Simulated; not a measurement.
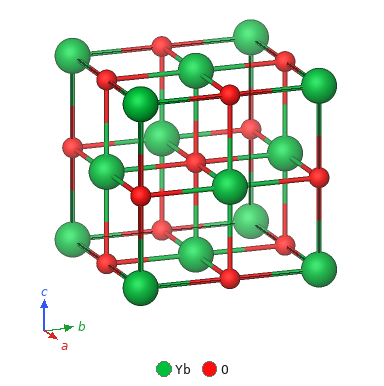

An orthographic ball-and-stick view of the structure, slightly off an axis. Thin lines show the conventional unit cell, with boundary atoms drawn in all their periodic places.

The box has a = 4.860 Å, b = 4.860 Å, c = 4.860 Å, α = 90.00°, β = 90.00°, γ = 90.00°.

Question: Find the formula by counting the atoms in the cell.

Answer: YbO. The cell holds 4 Yb, 4 O, counting shared atoms by their share.

Question: Determine the space group.

Answer: Fm-3m (No. 225), with Yb on 4a and O on 4b.

Question: What is the name of this structure type?

Answer: Rock salt (NaCl type).

Question: Describe the bonded network.

Answer: The bonds build a three-dimensional framework.

Provenance: a structure as deposited in the Crystallography Open Database. Earlier steps of the study may have refined or changed the cell and positions. The program was used for an electronic-structure calculation on it.

Run time: the run behind this (2 atoms in its input) needed 9.3 s (wall time) on one thread of Intel Xeon Platinum 8488C (Sapphire Rapids), with a peak memory of 0.45 GiB. The host was shared, and the program was a development build.
